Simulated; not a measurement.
Take the following structure.

```
Mn Ni
1.0
     2.61000    0.00000    0.00000
     0.00000    2.61000    0.00000
     0.00000    0.00000    3.49000
Mn Ni
1 1
Direct
  0.00000 0.00000 0.00000
  0.50000 0.50000 0.50000
```

Q: Interpret the file: composition, symmetry and coordination.

A: Chemical formula MnNi. Its lattice is primitive tetragonal, its space group P4/mmm (No. 123). Type of structure: CuAu (L1₀) type. One cell contains 1 Mn, 1 Ni, 2 atoms in all. Mn is linked to eight Ni and four Mn in a cuboctahedral arrangement (2.54 Å to Ni, 2.61 Å to Mn). About every Ni there are eight Mn and four Ni in a cuboctahedral arrangement (2.54 Å to Mn, 2.61 Å to Ni). The bonds build a three-dimensional framework.

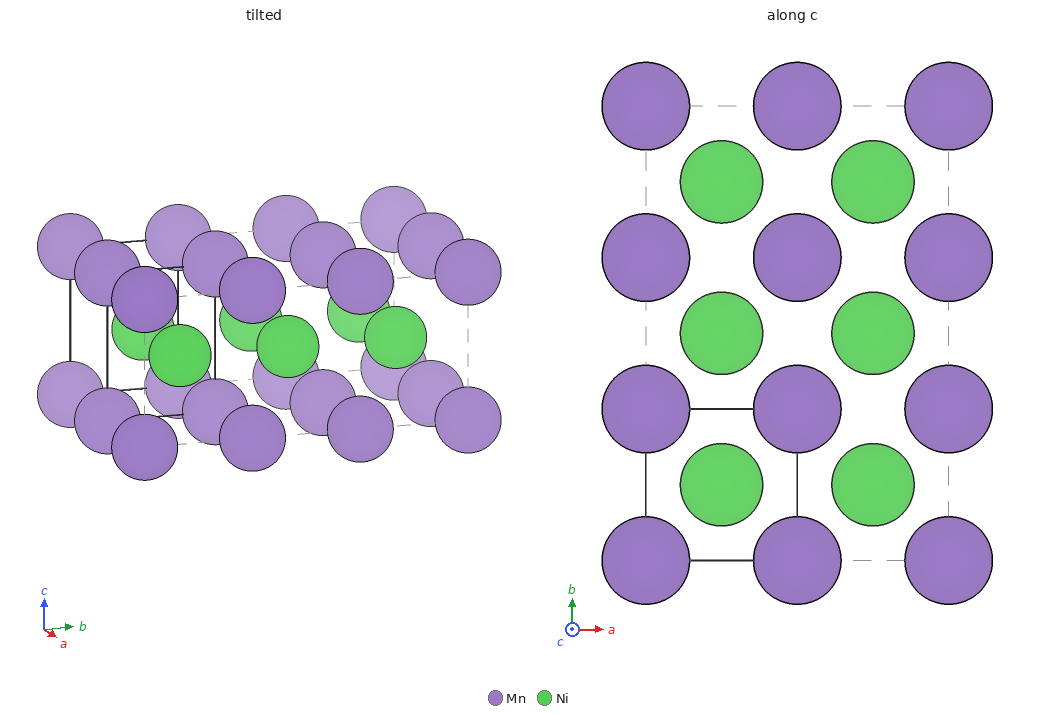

Structure drawing (spheres-only), viewed slightly off an axis and along the c axis. The structure is repeated 2×3×1 times; solid lines mark one conventional unit cell.

The structure was taken from a structure as deposited in the Crystallography Open Database. Earlier steps of the study may have refined or changed the cell and positions. It was set up as input for a calculation with the program.

Cost: the run behind this (2 atoms in its input) was stopped at its time limit after 13 min of wall time on 2 threads (processor not recorded). The program was a development build.
